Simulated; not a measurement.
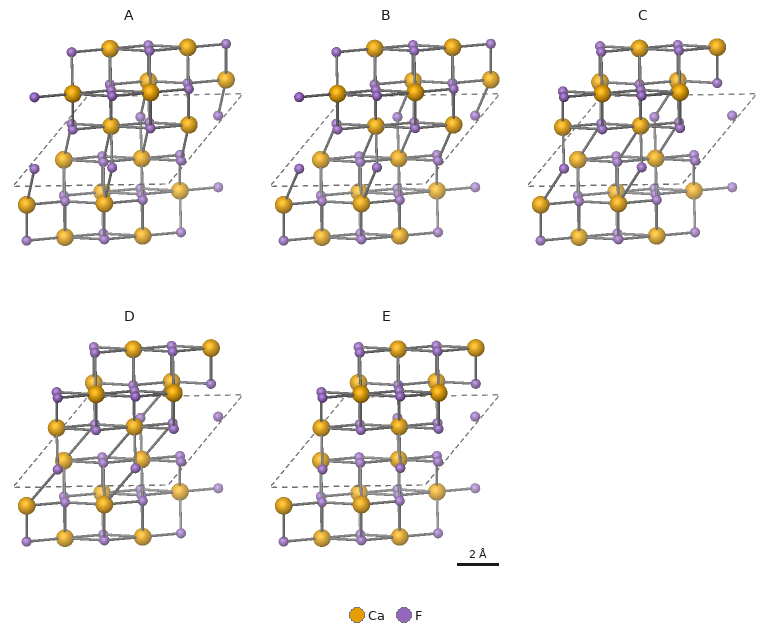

Frames of a one-coordinate scan of a crystal of CaF2 (Fm-3m). Style: ball-and-stick. Shown: the layers on both sides of the dashed plane, obliquely from above.

Level of theory: DFT r2SCAN, scalar-relativistic, plane waves, PAW. Settings: plane-wave cutoff 500 eV; k-point mesh 7 × 7 × 3; occupations gaussian; smearing width 0.05 eV; no spin polarisation. Energies (free energies at the smearing named) are counted from the cell as listed in its source, which wasn't relaxed.

What is being scanned?

Answer. The crystal above a cut along the (1 1 1) plane of the conventional cell (between a plane of F below and one of F above, 1.58 Å apart) is slid rigidly by fractions of an in-plane lattice vector 3.86 Å long (a generalised stacking fault). In the frames the slip is 0.10 (A), 0.20 (B), 0.30 (C), 0.40 (D), 0.50 (E). One cut stands in each cell, which starts 9.5 Å high; nothing is relaxed, and the dashed outline marks the cut. Their energies are 168 mJ/m², 678 mJ/m², 1465 mJ/m², 2251 mJ/m², 2593 mJ/m².

Cost: 6 of the runs behind this (r2SCAN single point; inputs of 9 atoms) took 7.7 to 23 s of wall time each (median 20 s), on 2 threads of virtual AMD Turin (Zen 5). The hosts were shared, and the program was a development build.
